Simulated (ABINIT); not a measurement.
## TaN: positron calculation (part 1 of 2)

TaN (2 atoms in the cell), computed with Kohn-Sham DFT of a periodic cell, PBEsol, JTH PAW PBE v2.0, no spin polarisation (ABINIT 10.8.3).

The structure derives from a Materials Project entry.

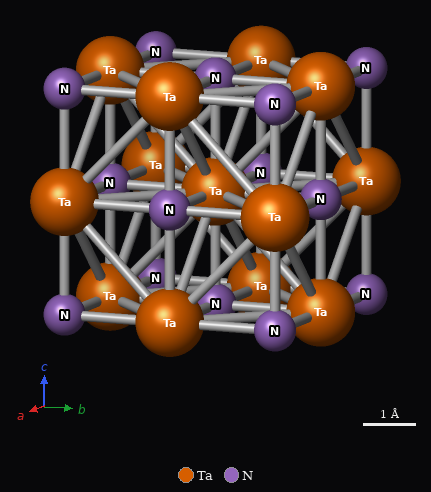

**Figure 1.** The structure as given in the input (ball-and-stick view of the cell 4 times as large as that of the calculation, set on its symmetry axes, seen slightly off an axis). An atom can appear more than once, as a periodic image.

**Key numbers**

| quantity | value |
| --- | --- |
| outcome | converged |
| space group (tolerance 0.01 Å) | Fm-3m (225) |
| electrons treated | 18 |
| free energy | −1880.2133 eV |
| positron lifetime (one of the program's estimates) | 102.3 ps |
| Fermi energy | 5.935 eV |
| gap on the k-point mesh | none (metallic) |
| pressure | −12.54 GPa |
| largest force (length of the vector) | under 0.001 eV/Å |
| hardware | 1 thread of Arm Neoverse V1, 112 GiB of memory available, shared host |

Points of doubt noted for this run: cutoff too low for stress; PAW basis incomplete for positron. Spin–orbit coupling is left out, which matters for Ta. The cell is under a tension of 12.5 GPa at this level, so it is not at its volume of zero pressure.

**The input**
```
ndtset 2

pp_dirpath "./"
pseudos "Ta.GGA_PBE-JTH.xml, N.GGA_PBE-JTH.xml"

acell 3*1.0 Angstrom
rprim
     0.0000000000     2.2113230000     2.2113230000
     2.2113230000     0.0000000000     2.2113230000
     2.2113230000     2.2113230000     0.0000000000
ntypat 2
znucl 73 7
natom 2
typat 1 2
xred
            1/2            1/2            1/2
            0.0            0.0            0.0

ecut 22.0
pawecutdg 44.0

ixc -116133

nstep 80

iomode 3
prteig 0
prtebands 0
prtwf 0

kptopt1 1
ngkpt1 7 7 7
nshiftk1 1
shiftk1 0.0 0.0 0.0
nband1 13
occopt1 3
tsmear1 0.05 eV
tolvrs1 1.0e-10
prtden1 1

positron2 1
ixcpositron2 3
getden2 1
kptopt2 0
nkpt2 1
kpt2 0.0 0.0 0.0
nband2 1
occopt2 2
occ2 1.0
posocc2 1.0
toldfe2 1.0e-7
nline2 10
nnsclo2 2
optforces2 0
optstress2 0
prtden2 0
```

Launched with:
```bash
abinit run.abi > log 2>&1
```

**Output**
```
.Version 10.8.3 of ABINIT
 DATASET    1 : space group Fm -3 m (#225); Bravais cF (face-center cubic)
================================================================================
 Values of the parameters that define the memory need for DATASET  1.
     intxc =       0    ionmov =       0      iscf =      17    lmnmax =      18
     lnmax =       6     mgfft =      27  mpssoang =       3    mqgrid =    3001
     natom =       2  nloc_mem =       2    nspden =       1   nspinor =       1
    nsppol =       1      nsym =      48    n1xccc =       1    ntypat =       2
    occopt =       3   xclevel =       2
       mpw =         726          nfft =       19683          nkpt =          20
 PAW method is used; the additional fine FFT grid is defined by:
   mgfftf=        36    nfftf =     46656
================================================================================
================================================================================

 DATASET    2 : space group Fm -3 m (#225); Bravais cF (face-center cubic)
================================================================================
 Values of the parameters that define the memory need for DATASET  2.
     intxc =       0    ionmov =       0      iscf =      17    lmnmax =      18
     lnmax =       6     mgfft =      27  mpssoang =       3    mqgrid =    3001
     natom =       2  nloc_mem =       2    nspden =       1   nspinor =       1
    nsppol =       1      nsym =      48    n1xccc =       1    ntypat =       2
    occopt =       2   xclevel =       2
       mpw =         363          nfft =       19683          nkpt =           1
 PAW method is used; the additional fine FFT grid is defined by:
   mgfftf=        36    nfftf =     46656
================================================================================
================================================================================

--------------------------------------------------------------------------------
------------- Echo of variables that govern the present computation ------------
--------------------------------------------------------------------------------
 -outvars: echo values of preprocessed input variables --------
            acell      1.8897261259E+00  1.8897261259E+00  1.8897261259E+00 Bohr
              amu      1.80947900E+02  1.40067400E+01
             ecut      2.20000000E+01 Hartree
           getden1          0
           getden2          1
              ixc     -116133
      ixcpositron1          1
      ixcpositron2          3
           jdtset        1    2
           kptopt1          1
           kptopt2          0
         kptrlatt        7    0    0      0    7    0      0    0    7
          kptrlen1     4.13679584E+01
          kptrlen2     3.00000000E+01
            natom           2
            nband1         13
            nband2          1
           ndtset           2
            ngfft          27      27      27
          ngfftdg          36      36      36
             nkpt1         20
             nkpt2          1
            nline1          4
            nline2         10
           nnsclo1          0
           nnsclo2          2
            nstep          80
             nsym          48
           ntypat           2
           occopt1          3
           occopt2          2
        optforces1          2
        optforces2          0
        optstress1          1
        optstress2          0
        pawecutdg      4.40000000E+01 Hartree
         positron1          0
         positron2          1
           prtden1          1
           prtden2          0
        prtebands           0
           prteig           0
            prtwf           0
            rprim      0.0000000000E+00  2.2113230000E+00  2.2113230000E+00
                       2.2113230000E+00  0.0000000000E+00  2.2113230000E+00
                       2.2113230000E+00  2.2113230000E+00  0.0000000000E+00
           shiftk1     0.00000000E+00  0.00000000E+00  0.00000000E+00
           shiftk2     5.00000000E-01  5.00000000E-01  5.00000000E-01
          spgroup         225
           toldfe1     0.00000000E+00 Hartree
           toldfe2     1.00000000E-07 Hartree
           tolvrs1     1.00000000E-10
           tolvrs2     0.00000000E+00
           tsmear1     1.83746611E-03 Hartree
           tsmear2     1.00000000E-02 Hartree
            typat      1  2
           useylm           1
           xangst      2.2113230000E+00  2.2113230000E+00  2.2113230000E+00
                       0.0000000000E+00  0.0000000000E+00  0.0000000000E+00
            xcart      4.1787948459E+00  4.1787948459E+00  4.1787948459E+00
                       0.0000000000E+00  0.0000000000E+00  0.0000000000E+00
             xred      5.0000000000E-01  5.0000000000E-01  5.0000000000E-01
                       0.0000000000E+00  0.0000000000E+00  0.0000000000E+00
            znucl       73.00000    7.00000

================================================================================

 chkinp: Checking input parameters for consistency, jdtset=   1.

 chkinp: Checking input parameters for consistency, jdtset=   2.

================================================================================
== DATASET  1 ==================================================================

--- !DatasetInfo
iteration_state: {dtset: 1, }
dimensions: {natom: 2, nkpt: 20, mband: 13, nsppol: 1, nspinor: 1, nspden: 1, mpw: 726, }
cutoff_energies: {ecut:  22.0, pawecutdg:  44.0, }
electrons: {nelect:   1.80000000E+01, charge:   0.00000000E+00, occopt:   3.00000000E+00, tsmear:   1.83746611E-03, }
meta: {optdriver: 0, ionmov: 0, optcell: 0, iscf: 17, paral_kgb: 0, }
...

 Real(R)+Recip(G) space primitive vectors, cartesian coordinates (Bohr,Bohr^-1):
 R(1)=  0.0000000  4.1787948  4.1787948  G(1)= -0.1196517  0.1196517  0.1196517
 R(2)=  4.1787948  0.0000000  4.1787948  G(2)=  0.1196517 -0.1196517  0.1196517
 R(3)=  4.1787948  4.1787948  0.0000000  G(3)=  0.1196517  0.1196517 -0.1196517
 Unit cell volume ucvol=  1.4594296E+02 bohr^3
 Angles (23,13,12)=  6.00000000E+01  6.00000000E+01  6.00000000E+01 degrees

 Coarse grid specifications (used for wave-functions):

 getcut: wavevector=  0.0000  0.0000  0.0000  ngfft=  27  27  27
         ecut(hartree)=     22.000   => boxcut(ratio)=   2.08676

 Fine grid specifications (used for densities):

 getcut: wavevector=  0.0000  0.0000  0.0000  ngfft=  36  36  36
         ecut(hartree)=     44.000   => boxcut(ratio)=   2.04007

--- Pseudopotential description ------------------------------------------------
- pspini: atom type   1  psp file is ./Ta.GGA_PBE-JTH.xml
 Pseudopotential format is: paw10
 basis_size (lnmax)=  6 (lmn_size= 18), orbitals=   0   0   1   1   2   2
 Spheres core radius: rc_sph= 2.41973345
 Shapefunction is SIN type: shapef(r)=[sin(pi*r/rshp)/(pi*r/rshp)]**2
 Radius for shape functions =  2.11065461
 Compensation charge density is not taken into account in XC energy/potential

- pspini: atom type   2  psp file is ./N.GGA_PBE-JTH.xml
 Pseudopotential format is: paw10
 basis_size (lnmax)=  4 (lmn_size=  8), orbitals=   0   0   1   1
 Spheres core radius: rc_sph= 1.20497474
 Shapefunction is SIN type: shapef(r)=[sin(pi*r/rshp)/(pi*r/rshp)]**2
 Radius for shape functions =  1.00243812
 Compensation charge density is not taken into account in XC energy/potential

   1.44004365E+03                                ecore*ucvol(ha*bohr**3)
--------------------------------------------------------------------------------

================================================================================

--- !BeginCycle
iteration_state: {dtset: 1, }
solver: {iscf: 17, nstep: 80, nline: 4, wfoptalg: 10, }
tolerances: {tolvrs: 1.00E-10, }
...

     iter   Etot(hartree)      deltaE(h)  residm     nres2
 ETOT  1  -65.802924581412    -6.580E+01 6.756E+00 1.012E+01
 ETOT  2  -69.295685560303    -3.493E+00 1.139E-01 7.259E+01
 ETOT  3  -69.168758467553     1.269E-01 8.774E-02 2.971E+01
 ETOT  4  -69.094403695859     7.435E-02 2.115E-02 8.797E-01
 ETOT  5  -69.149782724498    -5.538E-02 8.809E-03 2.217E+01
 ETOT  6  -69.091531970070     5.825E-02 1.931E-02 1.104E+00
 ETOT  7  -69.100062446129    -8.530E-03 5.024E-03 2.072E+00
 ETOT  8  -69.096127980141     3.934E-03 1.420E-02 2.903E-03
 ETOT  9  -69.096897896587    -7.699E-04 5.349E-02 1.781E-01
 ETOT 10  -69.096640746800     2.571E-04 1.410E-03 6.403E-02
 ETOT 11  -69.096568494731     7.225E-05 7.560E-05 7.051E-03
 ETOT 12  -69.096566684929     1.810E-06 6.385E-05 2.881E-03
 ETOT 13  -69.096565371316     1.314E-06 1.278E-04 1.444E-03
 ETOT 14  -69.096563326881     2.044E-06 7.975E-05 9.877E-05
 ETOT 15  -69.096563283086     4.379E-08 1.487E-04 6.560E-05
 ETOT 16  -69.096563278192     4.894E-09 9.206E-05 9.708E-05
 ETOT 17  -69.096563089598     1.886E-07 1.752E-04 7.866E-07
 ETOT 18  -69.096563105251    -1.565E-08 1.034E-04 1.765E-07
 ETOT 19  -69.096563105430    -1.792E-10 1.994E-04 1.066E-07
 ETOT 20  -69.096563105301     1.296E-10 1.128E-04 6.813E-09
 ETOT 21  -69.096563105313    -1.207E-11 2.150E-04 7.636E-10
 ETOT 22  -69.096563105314    -9.663E-13 1.199E-04 1.006E-10
 ETOT 23  -69.096563105314     1.421E-14 2.193E-04 1.284E-12

 At SCF step   23       nres2   =  1.28E-12 < tolvrs=  1.00E-10 =>converged.

 Cartesian components of stress tensor (hartree/bohr^3)
  sigma(1 1)=  4.26290569E-04  sigma(3 2)=  0.00000000E+00
  sigma(2 2)=  4.26290569E-04  sigma(3 1)=  0.00000000E+00
  sigma(3 3)=  4.26290569E-04  sigma(2 1)=  0.00000000E+00

--- !ResultsGS
iteration_state: {dtset: 1, }
comment   : Summary of ground state results
lattice_vectors:
- [  0.0000000,   4.1787948,   4.1787948, ]
- [  4.1787948,   0.0000000,   4.1787948, ]
- [  4.1787948,   4.1787948,   0.0000000, ]
lattice_lengths: [   5.90971,    5.90971,    5.90971, ]
lattice_angles: [ 60.000,  60.000,  60.000, ] # degrees, (23, 13, 12)
lattice_volume:   1.4594296E+02
convergence: {deltae:  1.421E-14, res2:  1.284E-12, residm:  2.193E-04, diffor: null, }
etotal    :  -6.90965631E+01
entropy   :   0.00000000E+00
fermie    :   2.18099059E-01
cartesian_stress_tensor: # hartree/bohr^3
- [  4.26290569E-04,   0.00000000E+00,   0.00000000E+00, ]
- [  0.00000000E+00,   4.26290569E-04,   0.00000000E+00, ]
- [  0.00000000E+00,   0.00000000E+00,   4.26290569E-04, ]
pressure_GPa:  -1.2542E+01
xred      :
- [  5.0000E-01,   5.0000E-01,   5.0000E-01, Ta]
- [  0.0000E+00,   0.0000E+00,   0.0000E+00,  N]
cartesian_forces: # hartree/bohr
- [ -0.00000000E+00,  -0.00000000E+00,  -0.00000000E+00, ]
- [ -0.00000000E+00,  -0.00000000E+00,  -0.00000000E+00, ]
force_length_stats: {min:   0.00000000E+00, max:   0.00000000E+00, mean:   0.00000000E+00, }
...

 Integrated electronic density in atomic spheres:
 ------------------------------------------------
 Atom  Sphere_radius  Integrated_density
    1        2.41973         10.71517659
    2        1.20497          2.54149756

================================================================================

 ----iterations are completed or convergence reached----
```
